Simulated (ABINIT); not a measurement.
# Geometry relaxation, with input and output: GaSb (part 3 of 3)

GaSb (I-4m2, 2 atoms in the cell); Kohn-Sham DFT of a periodic cell, PBEsol, JTH PAW PBE v2.0, no spin polarisation (ABINIT 10.8.3); cutoff 462.59 eV, 10×10×10 k-mesh, fermi-dirac of 0.05 eV. The structure derives from a Materials Project entry.

Geometry of the input (Å; fractional positions):
```
-2.7534  2.7534  1.5907
2.7534  -2.7534  1.5907
2.7534  2.7534  -1.5907
Sb 0.0000  0.0000  0.0000
Ga 0.7500  0.2500  0.5000
```

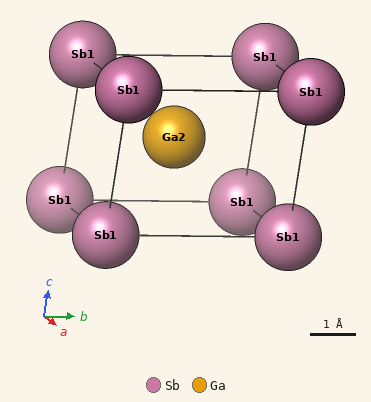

Figure 1. The geometry at step 4 of the log (spheres-only view of the reduced cell, seen slightly off an axis; atoms are numbered from 1 in the order of the input).

**What the program printed, continued**
```
--- !ResultsGS
iteration_state: {dtset: 1, itime: 6, icycle: 1, }
comment   : Summary of ground state results
lattice_vectors:
- [ -5.1384996,   5.1384996,   2.9299718, ]
- [  5.1384996,  -5.1384996,   2.9299718, ]
- [  5.1384996,   5.1384996,  -2.9299718, ]
lattice_lengths: [   7.83537,    7.83537,    7.83537, ]
lattice_angles: [ 98.038,  98.038, 136.082, ] # degrees, (23, 13, 12)
lattice_volume:   3.0945399E+02
convergence: {deltae:  5.087E-12, res2:  7.557E-10, residm:  3.396E-07, diffor: null, }
etotal    :  -1.61673060E+02
entropy   :   0.00000000E+00
fermie    :   2.48841330E-01
cartesian_stress_tensor: # hartree/bohr^3
- [  3.64445368E-06,   0.00000000E+00,   0.00000000E+00, ]
- [  0.00000000E+00,   3.64445368E-06,   0.00000000E+00, ]
- [  0.00000000E+00,   0.00000000E+00,   9.24054651E-06, ]
pressure_GPa:  -1.6210E-01
xred      :
- [  3.6367E-30,   1.0710E-29,   1.4347E-29, Sb]
- [  7.5000E-01,   2.5000E-01,   5.0000E-01, Ga]
cartesian_forces: # hartree/bohr
- [ -4.91263036E-30,   0.00000000E+00,   8.61562858E-30, ]
- [  4.91263036E-30,   0.00000000E+00,  -8.61562858E-30, ]
force_length_stats: {min:   9.91781190E-30, max:   9.91781190E-30, mean:   9.91781190E-30, }
...

 Integrated electronic density in atomic spheres:
 ------------------------------------------------
 Atom  Sphere_radius  Integrated_density
    1        2.40089         12.45405750
    2        2.10359         10.98257290

---OUTPUT-----------------------------------------------------------------------

 Cartesian coordinates (xcart) [bohr]
  1.10071422393921E-28  3.73747267994637E-29 -1.19990443315637E-45
 -4.44089209850063E-16  5.13849956841444E+00  1.46498591062441E+00
 Reduced coordinates (xred)
  3.63673542265143E-30  1.07104633296569E-29  1.43471987523083E-29
  7.50000000000000E-01  2.50000000000000E-01  5.00000000000000E-01
 Cartesian forces (fcart) [Ha/bohr]; max,rms= 8.61563E-30 5.72605E-30 (free atoms)
 -4.91263035658124E-30  0.00000000000000E+00  8.61562858181791E-30
  4.91263035658124E-30  0.00000000000000E+00 -8.61562858181792E-30
 Gradient of E wrt nuclear positions in reduced coordinates (gred)
 -5.04870979341447E-29  6.86620671002323E-45  5.04870979341447E-29
  5.04870979341448E-29  9.55685334450057E-45 -5.04870979341448E-29
 Scale of Primitive Cell (acell) [bohr]
  7.83537430519454E+00  7.83537430519454E+00  7.83537430519454E+00
 Real space primitive translations (rprimd) [bohr]
 -5.13849956841444E+00  5.13849956841444E+00  2.92997182124881E+00
  5.13849956841444E+00 -5.13849956841444E+00  2.92997182124881E+00
  5.13849956841444E+00  5.13849956841444E+00 -2.92997182124881E+00
 Unitary Cell Volume (ucvol) [Bohr^3]=  3.09453987840030E+02
 Angles (23,13,12)= [degrees]
  9.80381402400048E+01  9.80381402400048E+01  1.36082184482791E+02
 Lengths [Bohr]
  7.83537430519454E+00  7.83537430519454E+00  7.83537430519454E+00
 Stress tensor in cartesian coordinates (strten) [Ha/bohr^3]
  3.64445368465811E-06  0.00000000000000E+00  0.00000000000000E+00
  0.00000000000000E+00  3.64445368465811E-06  0.00000000000000E+00
  0.00000000000000E+00  0.00000000000000E+00  9.24054650548560E-06
 Total energy (etotal) [Ha]= -1.61673060481326E+02

 Difference of energy with previous step (new-old):
           Absolute (Ha)=-1.50865E-05
           Relative     =-9.33151E-08

--- Iteration: ( 7/60) Internal Cycle: (1/1)
--------------------------------------------------------------------------------

---SELF-CONSISTENT-FIELD CONVERGENCE--------------------------------------------

--- !BeginCycle
iteration_state: {dtset: 1, itime: 7, icycle: 1, }
solver: {iscf: 17, nstep: 100, nline: 4, wfoptalg: 10, }
tolerances: {tolvrs: 1.00E-09, }
...

     iter   Etot(hartree)      deltaE(h)  residm     nres2
 ETOT  1  -161.67310854077    -1.617E+02 2.021E+01 1.951E-02
 ETOT  2  -161.67307042690     3.811E-05 4.667E-02 1.936E-03
 ETOT  3  -161.67306457514     5.852E-06 2.136E-03 4.237E-04
 ETOT  4  -161.67306334027     1.235E-06 3.416E-04 1.580E-05
 ETOT  5  -161.67306337931    -3.904E-08 1.471E-04 2.231E-06
 ETOT  6  -161.67306338542    -6.110E-09 1.845E-06 1.733E-07
 ETOT  7  -161.67306338564    -2.151E-10 3.492E-07 1.073E-08
 ETOT  8  -161.67306338565    -1.322E-11 1.098E-06 1.741E-09
 ETOT  9  -161.67306338565     2.075E-12 2.545E-07 7.743E-11

 At SCF step    9       nres2   =  7.74E-11 < tolvrs=  1.00E-09 =>converged.

 Cartesian components of stress tensor (hartree/bohr^3)
  sigma(1 1)=  2.63377824E-06  sigma(3 2)=  0.00000000E+00
  sigma(2 2)=  2.63377824E-06  sigma(3 1)=  0.00000000E+00
  sigma(3 3)=  3.23856381E-06  sigma(2 1)=  0.00000000E+00

--- !ResultsGS
iteration_state: {dtset: 1, itime: 7, icycle: 1, }
comment   : Summary of ground state results
lattice_vectors:
- [ -5.1389120,   5.1389120,   2.9253485, ]
- [  5.1389120,  -5.1389120,   2.9253485, ]
- [  5.1389120,   5.1389120,  -2.9253485, ]
lattice_lengths: [   7.83419,    7.83419,    7.83419, ]
lattice_angles: [ 98.015,  98.015, 136.148, ] # degrees, (23, 13, 12)
lattice_volume:   3.0901529E+02
convergence: {deltae:  2.075E-12, res2:  7.743E-11, residm:  2.545E-07, diffor: null, }
etotal    :  -1.61673063E+02
entropy   :   0.00000000E+00
fermie    :   2.49448330E-01
cartesian_stress_tensor: # hartree/bohr^3
- [  2.63377824E-06,   0.00000000E+00,   0.00000000E+00, ]
- [  0.00000000E+00,   2.63377824E-06,   0.00000000E+00, ]
- [  0.00000000E+00,   0.00000000E+00,   3.23856381E-06, ]
pressure_GPa:  -8.3420E-02
xred      :
- [  7.7998E-30,   1.4511E-29,   1.9006E-29, Sb]
- [  7.5000E-01,   2.5000E-01,   5.0000E-01, Ga]
cartesian_forces: # hartree/bohr
- [  3.68417705E-30,   3.68417705E-30,   1.15485063E-46, ]
- [ -3.68417705E-30,  -3.68417705E-30,  -1.15485063E-46, ]
force_length_stats: {min:   5.21021315E-30, max:   5.21021315E-30, mean:   5.21021315E-30, }
...

 Integrated electronic density in atomic spheres:
 ------------------------------------------------
 Atom  Sphere_radius  Integrated_density
    1        2.40089         12.45639632
    2        2.10359         10.98250605

---OUTPUT-----------------------------------------------------------------------

 Cartesian coordinates (xcart) [bohr]
  1.32157005701078E-28  6.31836952578502E-29  9.66639406144313E-30
  0.00000000000000E+00  5.13891201577695E+00  1.46267424715483E+00
 Reduced coordinates (xred)
  7.79975332268378E-30  1.45106398130025E-29  1.90060367213151E-29
  7.50000000000000E-01  2.50000000000000E-01  5.00000000000000E-01
 Cartesian forces (fcart) [Ha/bohr]; max,rms= 3.68418E-30 3.00812E-30 (free atoms)
  3.68417705288185E-30  3.68417705288185E-30  1.15485062526843E-46
 -3.68417705288185E-30 -3.68417705288185E-30 -1.15485062526843E-46
 Gradient of E wrt nuclear positions in reduced coordinates (gred)
 -3.37269567535003E-46 -3.38398540021309E-46 -3.78653234506086E-29
  3.37269567535003E-46  3.38398540021309E-46  3.78653234506086E-29
 Scale of Primitive Cell (acell) [bohr]
  7.83418771953757E+00  7.83418771953757E+00  7.83418771953757E+00
 Real space primitive translations (rprimd) [bohr]
 -5.13891201577695E+00  5.13891201577695E+00  2.92534849430966E+00
  5.13891201577695E+00 -5.13891201577695E+00  2.92534849430966E+00
  5.13891201577695E+00  5.13891201577695E+00 -2.92534849430966E+00
 Unitary Cell Volume (ucvol) [Bohr^3]=  3.09015288190788E+02
 Angles (23,13,12)= [degrees]
  9.80150693605849E+01  9.80150693605849E+01  1.36148094716341E+02
 Lengths [Bohr]
  7.83418771953757E+00  7.83418771953757E+00  7.83418771953757E+00
 Stress tensor in cartesian coordinates (strten) [Ha/bohr^3]
  2.63377824012527E-06  0.00000000000000E+00  0.00000000000000E+00
  0.00000000000000E+00  2.63377824012700E-06  0.00000000000000E+00
  0.00000000000000E+00  0.00000000000000E+00  3.23856381202747E-06
 Total energy (etotal) [Ha]= -1.61673063385648E+02

 Difference of energy with previous step (new-old):
           Absolute (Ha)=-2.90432E-06
           Relative     =-1.79642E-08

--- Iteration: ( 8/60) Internal Cycle: (1/1)
--------------------------------------------------------------------------------

---SELF-CONSISTENT-FIELD CONVERGENCE--------------------------------------------

--- !BeginCycle
iteration_state: {dtset: 1, itime: 8, icycle: 1, }
solver: {iscf: 17, nstep: 100, nline: 4, wfoptalg: 10, }
tolerances: {tolvrs: 1.00E-09, }
...

     iter   Etot(hartree)      deltaE(h)  residm     nres2
 ETOT  1  -161.67309952695    -1.617E+02 5.416E-03 1.072E-02
 ETOT  2  -161.67306872706     3.080E-05 2.257E-05 7.639E-04
 ETOT  3  -161.67306485346     3.874E-06 3.693E-06 2.477E-04
 ETOT  4  -161.67306402521     8.283E-07 8.268E-07 1.642E-05
 ETOT  5  -161.67306401411     1.110E-08 1.605E-07 6.690E-07
 ETOT  6  -161.67306401954    -5.424E-09 2.767E-07 6.869E-08
 ETOT  7  -161.67306401960    -6.821E-11 3.029E-07 3.447E-09
 ETOT  8  -161.67306401961    -9.237E-12 2.372E-07 2.735E-10

 At SCF step    8       nres2   =  2.73E-10 < tolvrs=  1.00E-09 =>converged.

 Cartesian components of stress tensor (hartree/bohr^3)
  sigma(1 1)=  2.12138539E-07  sigma(3 2)=  0.00000000E+00
  sigma(2 2)=  2.12138539E-07  sigma(3 1)=  0.00000000E+00
  sigma(3 3)=  4.91325762E-08  sigma(2 1)=  0.00000000E+00

--- !ResultsGS
iteration_state: {dtset: 1, itime: 8, icycle: 1, }
comment   : Summary of ground state results
lattice_vectors:
- [ -5.1372202,   5.1372202,   2.9233981, ]
- [  5.1372202,  -5.1372202,   2.9233981, ]
- [  5.1372202,   5.1372202,  -2.9233981, ]
lattice_lengths: [   7.83124,    7.83124,    7.83124, ]
lattice_angles: [ 98.010,  98.010, 136.161, ] # degrees, (23, 13, 12)
lattice_volume:   3.0860596E+02
convergence: {deltae: -9.237E-12, res2:  2.735E-10, residm:  2.372E-07, diffor: null, }
etotal    :  -1.61673064E+02
entropy   :   0.00000000E+00
fermie    :   2.50028259E-01
cartesian_stress_tensor: # hartree/bohr^3
- [  2.12138539E-07,   0.00000000E+00,   0.00000000E+00, ]
- [  0.00000000E+00,   2.12138539E-07,   0.00000000E+00, ]
- [  0.00000000E+00,   0.00000000E+00,   4.91325762E-08, ]
pressure_GPa:  -4.6427E-03
xred      :
- [  1.0085E-29,   1.6046E-29,   2.2583E-29, Sb]
- [  7.5000E-01,   2.5000E-01,   5.0000E-01, Ga]
cartesian_forces: # hartree/bohr
- [ -3.93108302E-29,  -9.82770755E-30,  -1.72700046E-29, ]
- [  3.93108302E-29,   9.82770755E-30,   1.72700046E-29, ]
force_length_stats: {min:   4.40474547E-29, max:   4.40474547E-29, mean:   4.40474547E-29, }
...

 Integrated electronic density in atomic spheres:
 ------------------------------------------------
 Atom  Sphere_radius  Integrated_density
    1        2.40089         12.45775668
    2        2.10359         10.98116627

---OUTPUT-----------------------------------------------------------------------

 Cartesian coordinates (xcart) [bohr]
  1.46637365973197E-28  8.53948628126356E-29  1.03719126905545E-29
  0.00000000000000E+00  5.13722022180230E+00  1.46169903026925E+00
 Reduced coordinates (xred)
  1.00853362447752E-29  1.60460017911585E-29  2.25834418973408E-29
  7.50000000000000E-01  2.50000000000000E-01  5.00000000000000E-01
 Cartesian forces (fcart) [Ha/bohr]; max,rms= 3.93108E-29 2.54308E-29 (free atoms)
 -3.93108301800091E-29 -9.82770754500229E-30 -1.72700045935054E-29
  3.93108301800091E-29  9.82770754500229E-30  1.72700045935054E-29
 Gradient of E wrt nuclear positions in reduced coordinates (gred)
 -1.00974195868290E-28  2.01948391736579E-28  2.01948391736579E-28
  1.00974195868290E-28 -2.01948391736579E-28 -2.01948391736579E-28
 Scale of Primitive Cell (acell) [bohr]
  7.83123996790733E+00  7.83123996790733E+00  7.83123996790733E+00
 Real space primitive translations (rprimd) [bohr]
 -5.13722022180230E+00  5.13722022180230E+00  2.92339806053850E+00
  5.13722022180230E+00 -5.13722022180230E+00  2.92339806053850E+00
  5.13722022180230E+00  5.13722022180230E+00 -2.92339806053850E+00
 Unitary Cell Volume (ucvol) [Bohr^3]=  3.08605962465499E+02
 Angles (23,13,12)= [degrees]
  9.80103814523647E+01  9.80103814523647E+01  1.36161497510449E+02
 Lengths [Bohr]
  7.83123996790733E+00  7.83123996790733E+00  7.83123996790733E+00
 Stress tensor in cartesian coordinates (strten) [Ha/bohr^3]
  2.12138539113643E-07  0.00000000000000E+00  0.00000000000000E+00
  0.00000000000000E+00  2.12138539113643E-07  0.00000000000000E+00
  0.00000000000000E+00  0.00000000000000E+00  4.91325761707573E-08
 Total energy (etotal) [Ha]= -1.61673064019613E+02

 Difference of energy with previous step (new-old):
           Absolute (Ha)=-6.33965E-07
           Relative     =-3.92128E-09

 At Broyd/MD step   8, gradients are converged :
  max grad (force/stress) = 2.1214E-05 < tolmxf= 2.0000E-04 ha/bohr (free atoms)

================================================================================

 ----iterations are completed or convergence reached----

 Mean square residual over all n,k,spin=   13.459E-11; max=  23.721E-08
 reduced coordinates (array xred) for    2 atoms
       0.000000000000      0.000000000000      0.000000000000
       0.750000000000      0.250000000000      0.500000000000
 rms dE/dt=  1.8435E-28; max dE/dt=  2.0195E-28; dE/dt below (all hartree)
    1      -0.000000000000      0.000000000000      0.000000000000
    2       0.000000000000     -0.000000000000     -0.000000000000

 cartesian coordinates (angstrom) at end:
    1      0.00000000000000     0.00000000000000     0.00000000000000
    2      0.00000000000000     2.71849986692357     0.77349781549275

 cartesian forces (hartree/bohr) at end:
    1     -0.00000000000000    -0.00000000000000    -0.00000000000000
    2      0.00000000000000     0.00000000000000     0.00000000000000
 frms,max,avg= 2.5430810E-29 3.9310830E-29   0.000E+00  0.000E+00  0.000E+00 h/b

 cartesian forces (eV/Angstrom) at end:
    1     -0.00000000000000    -0.00000000000000    -0.00000000000000
    2      0.00000000000000     0.00000000000000     0.00000000000000
 frms,max,avg= 1.3077048E-27 2.0214442E-27   0.000E+00  0.000E+00  0.000E+00 e/A
 length scales=  7.831239967907  7.831239967907  7.831239967907 bohr
              =  4.144113721318  4.144113721318  4.144113721318 angstroms
 Fermi (or HOMO) energy (hartree) =   0.25003   Average Vxc (hartree)=  -0.36505
 Eigenvalues (hartree) for nkpt= 102  k points:
 kpt#   1, nband= 18, wtk=  0.00100, kpt=  0.0000  0.0000  0.0000 (reduced coord)
  -0.81626   -0.81153   -0.81153   -0.81121   -0.81110   -0.29807   -0.29455   -0.29447
  -0.29301   -0.29301   -0.20446    0.14234    0.17456    0.17456    0.37009    0.45302
   0.51909    0.51909
      occupation numbers for kpt#   1
   2.00000    2.00000    2.00000    2.00000    2.00000    2.00000    2.00000    2.00000
   2.00000    2.00000    2.00000    2.00000    2.00000    2.00000    0.00000    0.00000
   0.00000    0.00000
 prteigrs : prtvol=0 or 1, do not print more k-points.

--- !EnergyTerms
iteration_state     : {dtset: 1, itime: 8, icycle: 1, }
comment             : Components of total free energy in Hartree
kinetic             :  9.05437751052231E+00
hartree             :  4.38704551044378E+01
xc                  : -3.96621999367313E+00
Ewald energy        : -1.04704016566652E+02
psp_core            :  4.46415724209335E+00
local_psp           : -1.26108401763234E+02
PAW spherical_terms :  1.57167202166026E+01
internal            : -1.61672928249904E+02
'-kT*entropy'       : -1.39742117587012E-04
total_energy        : -1.61673067992021E+02
total_energy_eV     : -4.39934829870364E+03
...

--- !EnergyTermsDC
iteration_state     : {dtset: 1, itime: 8, icycle: 1, }
comment             : '"Double-counting" decomposition of free energy'
band_energy         : -1.05400478707111E+01
Ewald energy        : -1.04704016566652E+02
psp_core            :  4.46415724209335E+00
xc_dc               : -4.31031357293775E+01
PAW spherical_terms : -7.78988135284803E+00
internal            : -1.61672924277495E+02
'-kT*entropy'       : -1.39742117587012E-04
total_energy_dc     : -1.61673064019613E+02
total_energy_dc_eV  : -4.39934819060890E+03
...

--- !EnergyTermsWithPAWCore
iteration_state     : {dtset: 1, itime: 8, icycle: 1, }
comment             : 'Components of total free energy, including PAW core contributions'
Total energy        : -8.42138619809789E+03
Total energy DC     : -8.42138619412548E+03
Total energy (eV)   : -2.29157592563015E+05
Total energy DC (eV): -2.29157592454920E+05
...

 Cartesian components of stress tensor (hartree/bohr^3)
  sigma(1 1)=  2.12138539E-07  sigma(3 2)=  0.00000000E+00
  sigma(2 2)=  2.12138539E-07  sigma(3 1)=  0.00000000E+00
  sigma(3 3)=  4.91325762E-08  sigma(2 1)=  0.00000000E+00

-Cartesian components of stress tensor (GPa)         [Pressure= -4.6427E-03 GPa]
- sigma(1 1)=  6.24133130E-03  sigma(3 2)=  0.00000000E+00
- sigma(2 2)=  6.24133130E-03  sigma(3 1)=  0.00000000E+00
- sigma(3 3)=  1.44553030E-03  sigma(2 1)=  0.00000000E+00

== END DATASET(S) ==============================================================
================================================================================

 -outvars: echo values of variables after computation  --------
            acell      7.8312399679E+00  7.8312399679E+00  7.8312399679E+00 Bohr
           etotal     -1.6167306402E+02
            fcart     -3.9310830180E-29 -9.8277075450E-30 -1.7270004594E-29
                       3.9310830180E-29  9.8277075450E-30  1.7270004594E-29
            rprim     -6.5599065319E-01  6.5599065319E-01  3.7329951228E-01
                       6.5599065319E-01 -6.5599065319E-01  3.7329951228E-01
                       6.5599065319E-01  6.5599065319E-01 -3.7329951228E-01
           strten      2.1213853911E-07  2.1213853911E-07  4.9132576171E-08
                       0.0000000000E+00  0.0000000000E+00  0.0000000000E+00
           xangst      7.7597152287E-29  4.5189015298E-29  5.4885798256E-30
                       0.0000000000E+00  2.7184998669E+00  7.7349781549E-01
             xred      1.0085336245E-29  1.6046001791E-29  2.2583441897E-29
                       7.5000000000E-01  2.5000000000E-01  5.0000000000E-01
 Calculation completed.
```

**Trajectory as extended XYZ (Å, eV, eV/Å), 8 frames, from step=0 to step=7**
```
2
Lattice="-2.7534 2.7534 1.5907 2.7534 -2.7534 1.5907 2.7534 2.7534 -1.5907" Properties=species:S:1:pos:R:3:forces:R:3 step=0 energy=-4399.32349
Sb    0.0000    0.0000    0.0000    0.0000   0.0000   0.0000
Ga    0.0000    2.7534    0.7954    0.0000   0.0000   0.0000
2
Lattice="-2.7461 2.7461 1.5853 2.7461 -2.7461 1.5853 2.7461 2.7461 -1.5853" Properties=species:S:1:pos:R:3:forces:R:3 step=1 energy=-4399.33046
Sb    0.0000    0.0000    0.0000    0.0000   0.0000   0.0000
Ga    0.0000    2.7461    0.7927    0.0000   0.0000   0.0000
2
Lattice="-2.7066 2.7066 1.5545 2.7066 -2.7066 1.5545 2.7066 2.7066 -1.5545" Properties=species:S:1:pos:R:3:forces:R:3 step=2 energy=-4399.34728
Sb    0.0000    0.0000    0.0000    0.0000   0.0000   0.0000
Ga    0.0000    2.7066    0.7773    0.0000   0.0000   0.0000
2
Lattice="-2.7105 2.7105 1.5562 2.7105 -2.7105 1.5562 2.7105 2.7105 -1.5562" Properties=species:S:1:pos:R:3:forces:R:3 step=3 energy=-4399.34752
Sb    0.0000    0.0000    0.0000    0.0000   0.0000   0.0000
Ga    0.0000    2.7105    0.7781    0.0000   0.0000   0.0000
2
Lattice="-2.7127 2.7127 1.5556 2.7127 -2.7127 1.5556 2.7127 2.7127 -1.5556" Properties=species:S:1:pos:R:3:forces:R:3 step=4 energy=-4399.34768
Sb    0.0000    0.0000    0.0000    0.0000   0.0000   0.0000
Ga    0.0000    2.7127    0.7778    0.0000   0.0000   0.0000
2
Lattice="-2.7192 2.7192 1.5505 2.7192 -2.7192 1.5505 2.7192 2.7192 -1.5505" Properties=species:S:1:pos:R:3:forces:R:3 step=5 energy=-4399.34809
Sb    0.0000    0.0000    0.0000    0.0000   0.0000   0.0000
Ga    0.0000    2.7192    0.7752    0.0000   0.0000   0.0000
2
Lattice="-2.7194 2.7194 1.5480 2.7194 -2.7194 1.5480 2.7194 2.7194 -1.5480" Properties=species:S:1:pos:R:3:forces:R:3 step=6 energy=-4399.34817
Sb    0.0000    0.0000    0.0000    0.0000   0.0000   0.0000
Ga    0.0000    2.7194    0.7740    0.0000   0.0000   0.0000
2
Lattice="-2.7185 2.7185 1.5470 2.7185 -2.7185 1.5470 2.7185 2.7185 -1.5470" Properties=species:S:1:pos:R:3:forces:R:3 step=7 energy=-4399.34819
Sb    0.0000    0.0000    0.0000    0.0000   0.0000   0.0000
Ga    0.0000    2.7185    0.7735    0.0000   0.0000   0.0000
```

**Key numbers**

- outcome: converged
- space group (tolerance 0.01 Å): I-4m2 (119)
- electrons treated: 28
- free energy: −4399.3482 eV
- Fermi energy: 6.804 eV
- gap on the k-point mesh: none (metallic)
- pressure: 0.00 GPa
- final volume: 45.73 Å³
- largest force (length of the vector) at the end: under 0.001 eV/Å
- final cell: a = 4.144 Å, b = 4.144 Å, c = 4.144 Å, α = 98.01°, β = 98.01°, γ = 136.16°
- hardware: 1 thread of AMD EPYC (Zen 5), 64 GiB of memory available, shared host
- wall time: 4.7 min
- peak memory: 0.19 GiB
